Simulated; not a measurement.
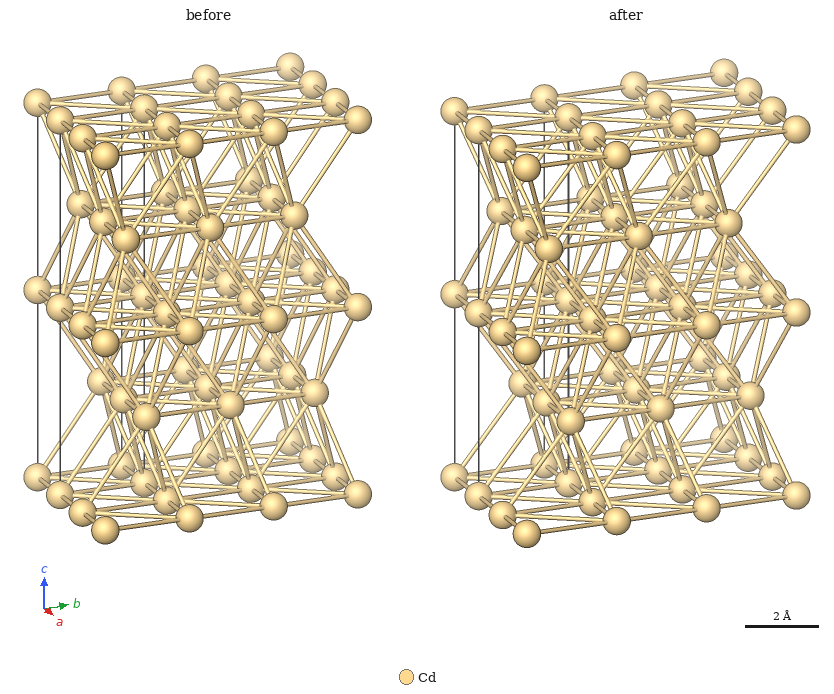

Left: a symmetric starting cell of Cd. Right: the same structure after one change, at the same scale. A ball-and-stick model of the cell of the calculation, repeated 3 × 3 × 1 with one cell outlined, seen slightly off an axis.

Computed with DFT PBEsol, scalar-relativistic, plane waves, PAW. Settings: plane-wave cutoff 420 eV; k-point mesh 15 × 15 × 4; occupations gaussian; smearing width 0.1 eV; no spin polarisation.

Q: What was changed?

A: The cell is strained by −2.3 % along c and +6.7 % across it (volume +11.3 %), the atoms keeping their fractional coordinates. No relaxation follows. The starting cell wasn't computed here and needn't be at equilibrium, so the pressure needn't be due to the change alone.

Q: And its effect?

A: The pressure is −5.3 GPa (not all of it need come from the change, since the unchanged cell can be under pressure at this level too). All forces vanish by symmetry. Near-neighbour distances before and after: Cd–Cd 3.093 → 3.301 Å, Cd–Cd 3.161 → 3.183 Å. The space group stays P6_3/mmc (No. 194).

Timing: the PBEsol single point behind this (4 atoms in its input) took 9.8 s on one thread (processor not recorded). Launch command: `dft run input.yaml --threads 1 --pin off --max-ram 1331MiB --backend cpu --events-out ev --progress --plain --runs-dir out`. The program was a development build.
